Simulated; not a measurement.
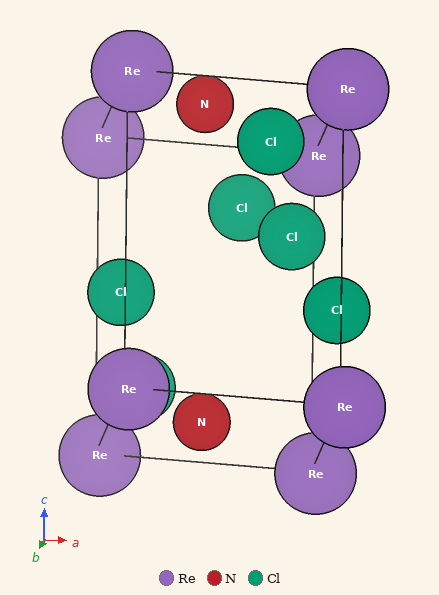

Shown here is a spheres-only view of the crystal, taken from a general direction. One simulation cell is framed, with atoms on its boundary repeated.

Input
```yaml
crystal:
  lattice:
    - [-4.1083883517, 4.1083883517, 2.1184697175]
    - [4.1083883517, -4.1083883517, 2.1184697175]
    - [4.1083883517, 4.1083883517, -2.1184697175]
  atoms:
    - { symbol: Re, position: [0.0231814148, 0.0231814148, 0.0] }
    - { symbol: "N", position: [0.4138792739, 0.4138792739, 0.0] }
    - { symbol: Cl, position: [0.1931590808, 0.8543251595, 0.1884640846] }
    - { symbol: Cl, position: [0.8543251595, 0.665861075, 0.6611660787] }
    - { symbol: Cl, position: [1.0046949962, 0.1931590808, 0.3388339213] }
    - { symbol: Cl, position: [0.665861075, 1.0046949962, 0.8115359154] }
kpoints:
  mp_grid: { grid: [8, 8, 8] }
  band_path:
    path:
      - [0.0, 0.0, 0.0]
      - [-0.5, 0.5, 0.0]
      - [-0.5, 0.5, 0.5]
      - [-0.3093280161, -0.3093280161, 0.3093280161]
      - [-0.6906719839, 0.3093280161, 0.6906719839]
      - [-0.75, 0.25, 0.25]
      - [-0.5, 0.0, 0.5]
      - [0.125, 0.125, -0.125]
      - [0.21875, 0.21875, 0.28125]
    npoints: 1
hamiltonian:
  xc: pbe
scf:
  occupations: { method: fermi_dirac, width: 0.02 }
  n_extra_bands: 5
output:
  forces: true
  stress: true
  eigenvalues: true
```
Run as:
```sh
dft run input.yaml --threads 4 --pin off --max-ram 4608MiB --backend cpu --events-out ev --progress --plain --runs-dir out
```

Calculation details: DFT, PBE, plane waves, PAW; E_cut = 420 eV, an 8×8×8 k-point grid, Fermi-Dirac smearing of 0.02 eV, no spin polarisation.

> Is it conducting or gapped at this level?

A semiconductor at this level, with a gap of 1.07 eV, indirect; the smallest direct gap is 1.30 eV.

> Under what pressure is the structure?

The computed pressure is 2.1 GPa (compressed: it would expand).

Provenance: a structure listed in the Materials Project. The cell was then strained or its atoms displaced on purpose. An electronic-structure calculation with the program was run on it.

At this level of theory the run's own cell isn't at rest (force components up to 0.9 eV/Å), so its distances can differ from those at equilibrium, the more so the softer the solid.

The PBE single point behind this (6 atoms in its input) took 10 s of wall time on 4 threads of Arm Neoverse V1, with a peak memory of 0.59 GiB. The host was shared with other jobs. The program was a development build.
